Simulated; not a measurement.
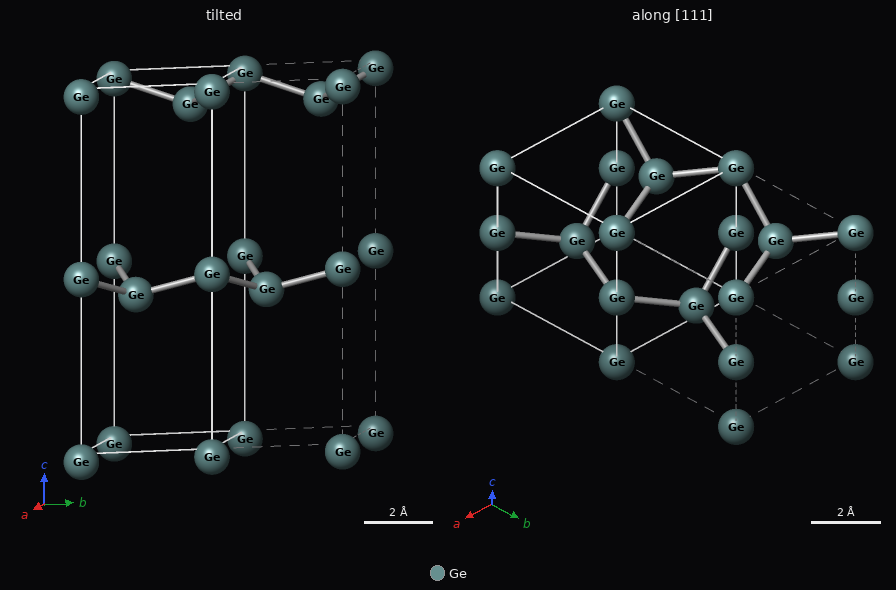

View slightly off an axis and along [111], drawn as a ball-and-stick model. The solid box is one conventional unit cell, and 1×2×1 cells are shown. Cell: a = 4.050 Å, b = 4.050 Å, c = 10.993 Å, α = 90.00°, β = 90.00°, γ = 120.00°.

Give a description of the structure.

The element is germanium. Its lattice is primitive hexagonal, its space group P6_3mc (No. 186). The cell holds four atoms. The Ge atoms are each bonded to three Ge in a trigonal pyramidal arrangement at about 2.4 Å. The contacts within bonding distance build Ge layers parallel to (001).

Its origin is a structure listed in the Materials Project. Earlier steps of the study, as a rule a relaxation of our own, may have changed the cell and positions, so they can lie some per cent off the listed ones. It was the input of a calculation with the program.

A run of the r2SCAN single point behind this (4 atoms in its input) took 1.9 s of wall time on 2 threads of AMD EPYC 9R45 (Zen 5), with a peak memory of 0.7 GiB. The host was shared, so the time is rough. The program was a development build.
